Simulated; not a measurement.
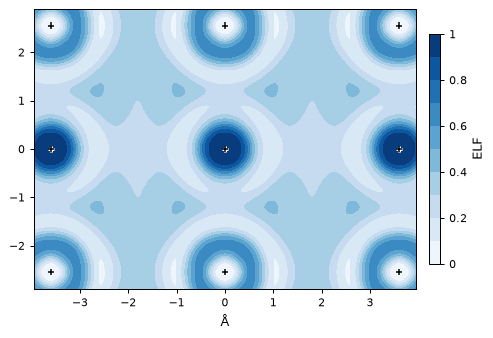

The electron localisation function on a plane through atoms (crosses mark nuclei in the plane).

Theory: DFT PBE, scalar-relativistic, plane waves, PAW.

Candidates:
A. TiCo$_{3}$, a = 3.60 Å, b = 3.60 Å, c = 3.60 Å, α = 90.00°, β = 90.00°, γ = 90.00°. Space group Pm-3m; spin-polarised.
B. TiAl$_{3}$ (interface cell), a = 5.63 Å, b = 5.63 Å, c = 13.79 Å, α = 90.00°, β = 90.00°, γ = 120.00°. Computed without spin polarisation.

> Which system is this?

Candidate A: TiCo$_{3}$ on the (110) plane of the conventional cell, which holds Ti and Co. Ti–Co (2.55 Å): the ELF is about 0.25 at the midpoint (no shared electron pair shows on this line).

Timing: of two timed runs behind this, the shorter took 62 s of wall time and the longer 87 s, on 1 to 4 threads of AMD EPYC (Zen 3) or Intel Xeon 6975P-C (Granite Rapids). Shared hosts; development build.
